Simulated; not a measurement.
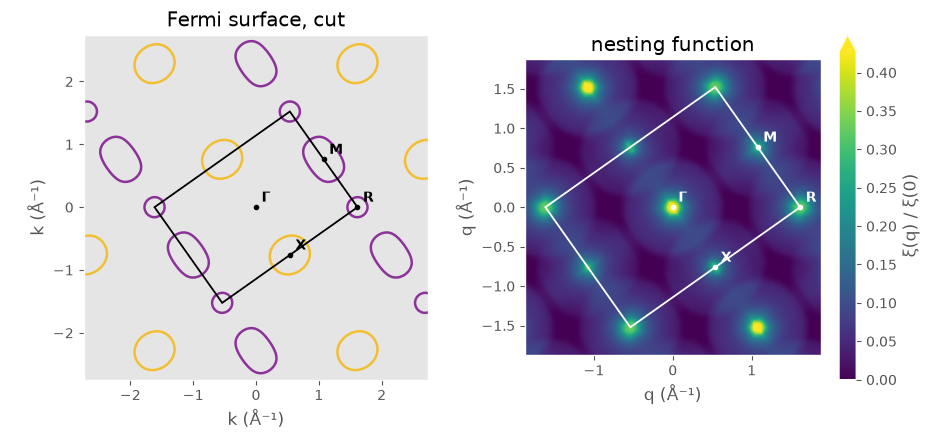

ScAl (space group Pm-3m, No. 221): a cut of the Fermi surface and the nesting function ξ(q) = Σ δ(ε_k) δ(ε_k+q) over all sheets (each δ a Gaussian as wide as the level changes between mesh points, at least 0.03 eV; heights depend on it), both in the plane through Γ, R and M.

Computed with DFT PBE, scalar-relativistic, plane waves, PAW; levels and slopes on a dense k mesh at the converged density. No spin polarisation. The levels come from a k mesh of 34×34×34 points. Unrelaxed database geometry. The cell comes from a database of computed structures, not from a measurement.

> Where is the strongest nesting away from q = 0?

The highest maximum lies at M, at q = (0.00, −0.50, −0.50) in units of the primitive reciprocal vectors. It reaches 0.39 of the value at q = 0, against a mean of 0.06. A peak of ξ alone doesn't prove an instability there.

Necks and pockets thinner than about two mesh steps aren't resolved, so separate pockets may in truth be joined.

Cost: the run behind this (2 atoms in its input) needed 17 s (wall time) on one thread of Arm Neoverse V2. Command: `dft run input.yaml --threads 1 --pin off --max-ram 3072MiB --backend cpu --events-out ev --progress --plain --runs-dir out`. The host was shared, and the program was a development build.
